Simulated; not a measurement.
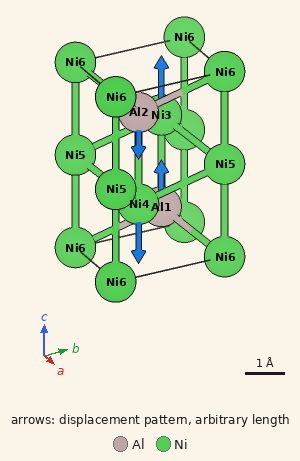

The lowest optical mode of crystalline AlNi2, space group P-3m1 (No. 164), at the zone centre. Displacements are drawn as blue arrows; their common scale and sign are arbitrary. Style: ball-and-stick. Shown: the cell of the calculation, slightly off an axis.

Computed with DFT PBE, scalar-relativistic, plane waves, PAW.

Input
```yaml
crystal:
  lattice:
    - [4.0298151538, 0.0, 0.0]
    - [-2.0149075769, 3.4899222957, 0.0]
    - [0.0, 0.0, 4.9686134247]
  atoms:
    - { symbol: Al, position: [0.3333333333, 0.6666666667, 0.191708714] }
    - { symbol: Al, position: [0.6666666667, 0.3333333333, 0.808291286] }
    - { symbol: Ni, position: [0.3333333333, 0.6666666667, 0.6869776469] }
    - { symbol: Ni, position: [0.6666666667, 0.3333333333, 0.3130223531] }
    - { symbol: Ni, position: [0.0, 0.0, 0.5] }
    - { symbol: Ni, position: [0.0, 0.0, 0.0] }
basis:
  ecutwfc: 420
kpoints:
  mp_grid: { grid: [12, 12, 8] }
hamiltonian:
  xc: pbe
scf:
  occupations: { method: fermi_dirac, width: 0.15 }
output:
  eigenvalues: true
phonons:
  method: dfpt
  eigenvectors: true
```

Command:
```bash
dft run input.yaml --threads 2 --pin off --max-ram 7168MiB --backend cpu --events-out ev --progress --plain --runs-dir out
```

The frequencies depend somewhat on the k-mesh and the smearing.

Is the structure stable against all modes at this point?

Answer. Yes: this softest mode has a real frequency, and so have all others here. That speaks for this wave vector alone: the rest of the zone wasn't checked in this run. This is the A₁g mode at 123 cm⁻¹, the lowest optical level, Raman-active by symmetry. The Ni (1b) and Ni (1a) atoms stay at rest; all motion is along c; atoms of one kind move against one another, with no net shift of any sublattice; the kinetic energy is shared as Ni 81 %, Al 19 %.

Run time: the PBE phonon run behind this took 9.9 min of wall time on 2 threads of Arm Neoverse V2, with a peak memory of 3.2 GiB. The host was shared, so the time is rough. The program was a development build.
